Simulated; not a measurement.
Take the following structure.

```yaml
crystal:
  lattice:
    - [5.33467, 0.00000, 0.00000]
    - [-2.66733, 4.61996, 0.00000]
    - [0.00000, 0.00000, 5.01212]
  atoms:
    - { symbol: Nb, position: [0.00000, 0.33417, 0.75230] }
    - { symbol: Nb, position: [0.33417, 0.00000, 0.75230] }
    - { symbol: Nb, position: [0.66583, 0.66583, 0.75230] }
    - { symbol: Nb, position: [0.00000, 0.66583, 0.24770] }
    - { symbol: Nb, position: [0.66583, 0.00000, 0.24770] }
    - { symbol: Nb, position: [0.33417, 0.33417, 0.24770] }
    - { symbol: N, position: [0.66667, 0.33333, 0.50000] }
    - { symbol: N, position: [0.33333, 0.66667, 0.50000] }
    - { symbol: N, position: [0.00000, 0.00000, 0.00000] }
```

Question: Characterise the structure given above.

Answer: The material is Nb$_{2}$N. The structure has P-31m (No. 162) symmetry and a primitive hexagonal lattice. In the cell are 6 Nb, 3 N, which makes 3 formula units. Around each Nb lie three N at 2.17 to 2.18 Å. About every N there are six Nb in an octahedral arrangement at 2.17 to 2.18 Å. Some metal-metal contacts may not be counted. The bonds build a three-dimensional framework.

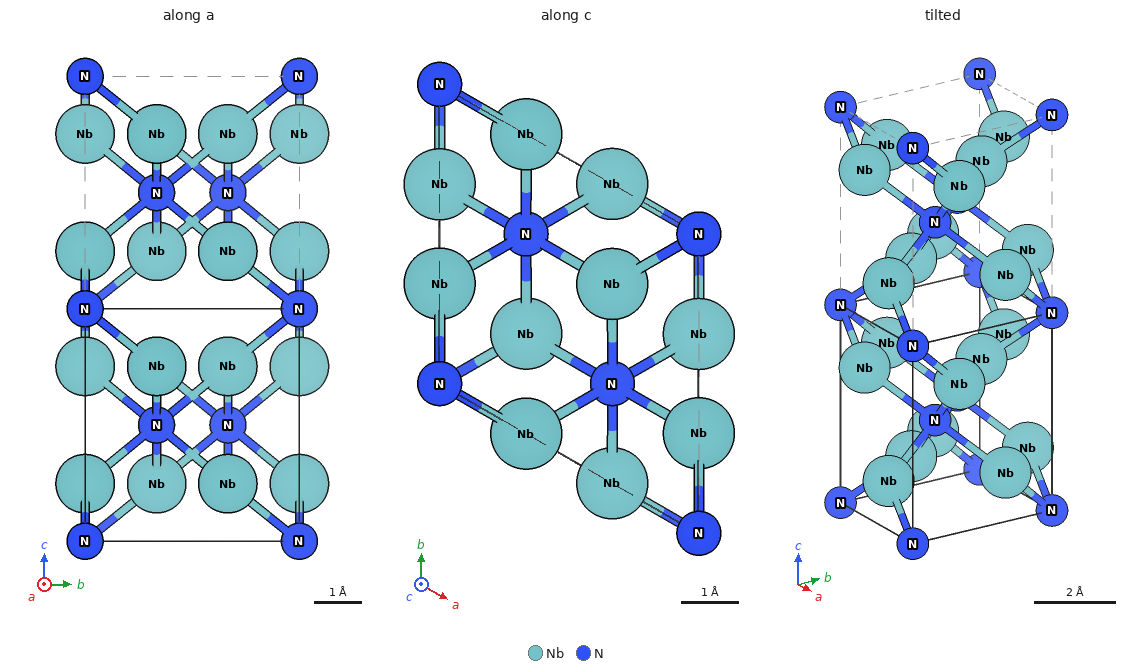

Drawn in the ball-and-stick manner and seen along the a axis, along the c axis and slightly off an axis. A block of 1×1×2 cells is shown, with one conventional unit cell in solid outline.

The model was built from a structure listed in the Materials Project. Earlier steps of the study, as a rule a relaxation of our own, may have changed the cell and positions, so they can lie some per cent off the listed ones. The program was used for an electronic-structure calculation on it.

At this level of theory the run's own cell isn't at rest (stretched, at -5 GPa), so its distances can differ from those at equilibrium, the more so the softer the solid.

Time and hardware: the r2SCAN single point behind this (9 atoms in its input) needed 53 s of wall time on 2 threads of Intel Xeon at 2.7 GHz, with a peak memory of 1.2 GiB. Launch command: `dft run input.yaml --threads 2 --pin off --max-ram 5120MiB --backend cpu --events-out ev --progress --plain --runs-dir out`. The host was shared, so the time is rough. The program was a development build.
